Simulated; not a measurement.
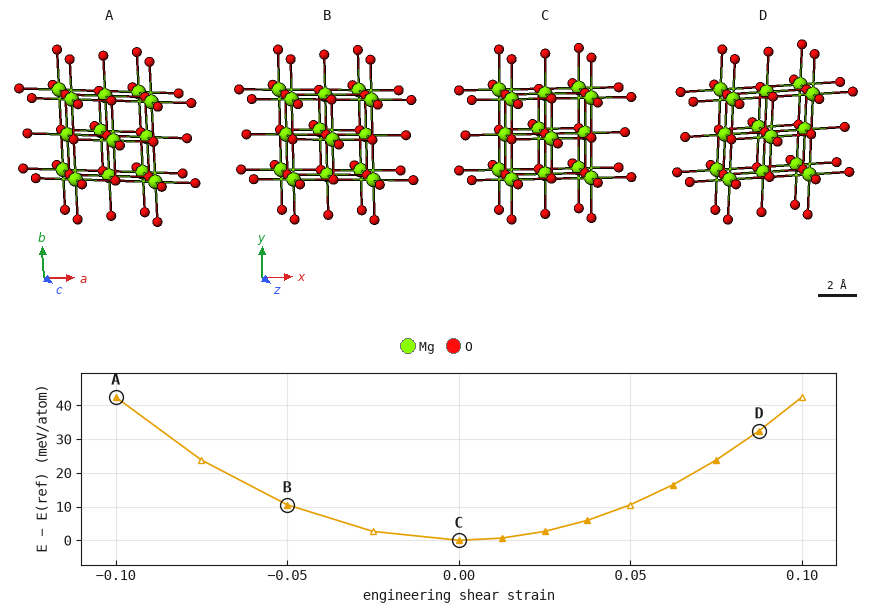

Crystalline MgO (Fm-3m): the cell is strained in shear in the xy plane, with the atoms kept at their fractional coordinates. x, y and z are the Cartesian axes of the input. The lettered frames are marked on the plot. Hollow markers are points alike by symmetry, not computed again. Style: ball-and-stick. Shown: the conventional cell (4 times the calculation's cell), along the c axis, with a slight tilt. Lengths and directions refer to the drawn axes.

Computed with DFT PBE, scalar-relativistic, plane waves, PAW. Set-up: plane-wave cutoff 420 eV; k-point mesh 10 × 10 × 10; occupations gaussian; smearing width 0.05 eV; no spin polarisation. Energies (free energies at the smearing named) are counted from the cell as listed in its source, which wasn't relaxed.

What does the scan show?

Of the computed points the lowest is at the strain 0.00, 0.0 meV/atom. At the ends of the scan the energy is 42.5 meV/atom (−0.10) and 42.5 meV/atom (0.10). The unrelaxed reference is under a pressure of −1.7 GPa. The distortion takes the space group from Fm-3m to Immm. At the strain −0.10 the cell of the drawing goes a 4.270 → 4.276 Å, b 4.270 → 4.276 Å, γ 90.0° → 95.7°.

Run times: 9 of the runs behind this (PBE single point; inputs of 2 atoms) took 0.8 to 1.7 s of wall time each (median 1.2 s), on one thread of Intel Xeon 6975P-C (Granite Rapids) or Intel Xeon Platinum 8488C (Sapphire Rapids). The hosts were shared, so the times are rough. The program was a development build.
